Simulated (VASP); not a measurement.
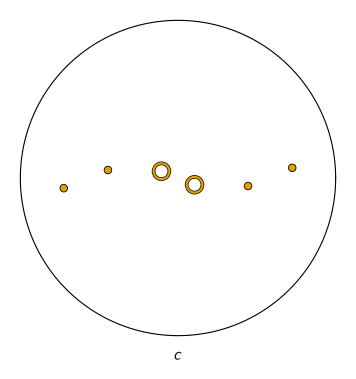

Stereographic projection: filled dots lie in the upper hemisphere, open rings in the lower. The b axis points at the viewer. The poles are all faces of one general form. Computed from the symmetry operations of a computed or model structure of composition SiO2.

Name the crystal class.

Answer. 32 (D3), order 6, trigonal system: one threefold axis, three twofold axes.

Can such a crystal be piezoelectric, pyroelectric or chiral?

Answer. It is not centrosymmetric; not polar, but piezoelectricity is allowed; it has proper rotations alone, so the crystal is chiral.

The r2SCAN cell relaxation behind this (9 atoms in its input) took 3.8 min of wall time on 4 MPI ranks of Intel Xeon Platinum 8259CL (Skylake/Cascade Lake). The host was shared with other jobs, which can slow a run.
